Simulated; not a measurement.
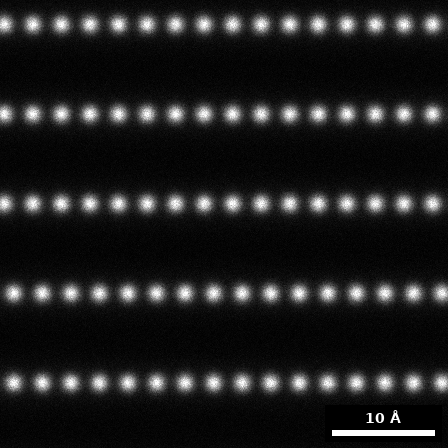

Z-contrast image of Co (I4/mmm, No. 139) along [110]. The image is simulated as a sum over atoms of Z^1.7, blurred by a 1.30 Å probe (no channelling). The probe carries 25 % of its weight in a tail 2.5 times as wide. Shot noise was added.

One planar defect was built into the perfect crystal by geometry alone, without relaxation. Host structure: the geometry given to an electronic-structure calculation, possibly off equilibrium.

**Where does the periodic pattern break, and how?**

A planar fault (a stacking fault) runs horizontally about 25 Å below the top edge. The part above it is shifted along the boundary by 2/3 of the 2.82 Å repeat of the rows (1.9 Å to the right, the same as 0.9 Å to the left); both parts keep the same orientation.

Cost: the run behind this (2 atoms in its input) was stopped at its time limit after 15 min of wall time on 2 threads (processor not recorded). The program was a development build.
